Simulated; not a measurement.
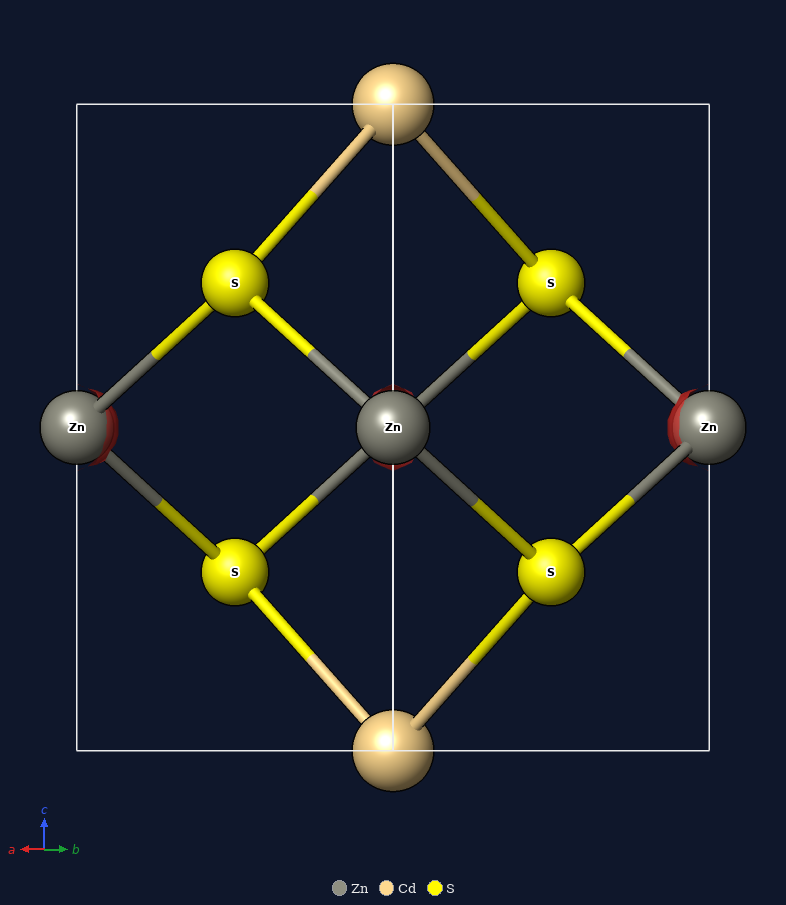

*ZnCdS2. Density of the Kohn–Sham states from −6.2 to −5.6 eV about the valence-band maximum (a separate group of bands), scaled to one electron a cell: red surface at 1 1/Å³, in the conventional cell seen along [110].*

Space group P-4m2. The cell comes from a database of computed structures, not from a measurement.

Method: DFT PBE, scalar-relativistic, plane waves, PAW.

Core electrons are frozen (PAW), so the fields are smoothed inside the atomic spheres.

Input file:

```
crystal:
  lattice:
    - [3.95435425, 0.0, 0.0]
    - [0.0, 3.95435425, 0.0]
    - [0.0, 0.0, 5.71911689]
  atoms:
    - { symbol: Zn, position: [0.0, 0.0, 0.5] }
    - { symbol: Cd, position: [0.5, 0.5, 0.0] }
    - { symbol: S, position: [0.5, 0.0, 0.27642094] }
    - { symbol: S, position: [0.0, 0.5, 0.72357906] }
basis:
  ecutwfc: 420
  fft_grid_basis: typed
kpoints:
  mp_grid: { grid: [8, 8, 6] }
hamiltonian:
  xc: pbe
scf:
  occupations: { method: gaussian, width: 0.05 }
  n_extra_bands: 6
output:
  forces: true
  stress: false
  eigenvalues: true
  bader: false
  write_density: false
  volumetric_format: npy
  band_densities:
    - { e_range: [-1.32, -0.71] }
    - { e_range: [0.71, 1.32] }
    - { e_range: [-5.69, -4.02] }
    - { e_range: [-4.02, -2.37] }
    - { e_range: [-5.7, -0.69] }
    - { e_range: [-6.93, -6.33] }
    - { e_range: [-8.42, -7.89] }
  dos:
    e_range: [-30, 8]
    de: 0.02
    method: { smearing: { sigma: 0.03, scheme: gaussian } }
    projected: { site_lists: { Cd: [Cd], S: [S], Zn: [Zn] } }
checkpoint:
  read: start.run
  write: ck
  compress: false
  write_wavefunctions: false
  write_every: 100000
```

Run with:

```sh
dft run input.yaml --threads 1 --pin off --max-ram 2560MiB --backend cpu --events-out ev --progress --plain --runs-dir out
```

The picture shows the conventional cell (a = 3.95 Å, b = 3.95 Å, c = 5.72 Å, α = 90.00°, β = 90.00°, γ = 90.00°).

Question: What is the character of these states?

Answer: Löwdin projections on the PAW files' atomic orbitals give Zn 3d (90 %). In space (atomic cells sized by Bader volumes) the density divides as Zn about 90 %, S about 10 % and Cd little. It nearly vanishes midway along the shortest Cd–S contact. The group holds 10 electrons when full, in the cell of the calculation (4 atoms). Little of the density lies between the atoms' surroundings.

The run took 11 s on 1 thread of Arm Neoverse V2 (shared host), peak memory 0.38 GiB.
